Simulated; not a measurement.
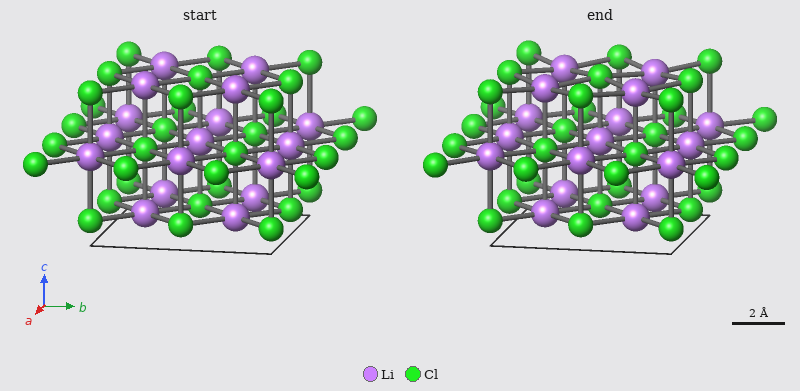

The structure of a slab of composition LiCl (cut from the Fm-3m phase) before (left) and after (right) a constrained relaxation, at one scale.

The picture is a ball-and-stick view of the 2 × 2 repeat of the cell, outlined in the plane, without the vacuum, seen slightly off an axis.

Case: clean slab, lower half held. The slab is the (1 0 0) face of LiCl. 2 atoms are held fixed.

These are results of DFT PBEsol, scalar-relativistic, plane waves, PAW, not measurements.

Input
```yaml
crystal:
  lattice:
    - [3.5799557474, 0.0, 0.0]
    - [0.0, 3.5799557474, 0.0]
    - [0.0, 0.0, 22.0628219706]
  atoms:
    - { symbol: Li, position: [0.5, 0.5, 0.3852634994] }
    - { symbol: Cl, position: [0.0, 0.0, 0.3852634994] }
    - { symbol: Li, position: [0.0, 0.0, 0.5] }
    - { symbol: Cl, position: [0.5, 0.5, 0.5] }
    - { symbol: Li, position: [0.5, 0.5, 0.6147365006] }
    - { symbol: Cl, position: [0.0, 0.0, 0.6147365006] }
basis:
  ecutwfc: 420
kpoints:
  mp_grid: { grid: [8, 8, 1] }
hamiltonian:
  xc: pbesol
scf:
  occupations: { method: gaussian, width: 0.05 }
output:
  forces: true
  eigenvalues: true
relax:
  adjacent_minimum: "off"
  f_tol: 0.03
  max_steps: 70
  constraints: [{ sites: [0, 1] }]
efield:
  axis: 3
  dipole_correction: true
```

### Summarise the run.

Over 2 accepted moves (3 points after the start) the energy falls by 25.6 meV per cell of the calculation. The largest force component left free by the constraints goes from 0.3 to 0.02 eV/Å. 1 step only repeated the SCF at the same geometry. The largest move is that of Li5, 0.12 Å along the normal (−c). Largest moves by element: Li 0.12 Å, Cl 0.04 Å. The cell doesn't change. Among the contacts that change: Cl4–Li5 2.531 → 2.435 Å, Li1–Cl4 2.531 → 2.504 Å, Li3–Cl6 2.531 → 2.556 Å, Cl2–Li3 2.531 → 2.551 Å. Among the angles between lasting bonds that change: Cl6–Li5–Cl6 180.0° → 172.4°, Li5–Cl6–Li5 180.0° → 172.4°, Cl4–Li5–Cl6 90.0° → 93.8°.

Cost: a run of the PBEsol relaxation behind this (6 atoms in its input) took 25 s (wall time) on one thread of Intel Xeon Platinum 8488C (Sapphire Rapids), with a peak memory of 0.46 GiB. Launch command: `dft run input.yaml --threads 1 --pin off --max-ram 3072MiB --backend cpu --events-out ev --progress --plain --runs-dir out`. The host was shared, and the program was a development build.
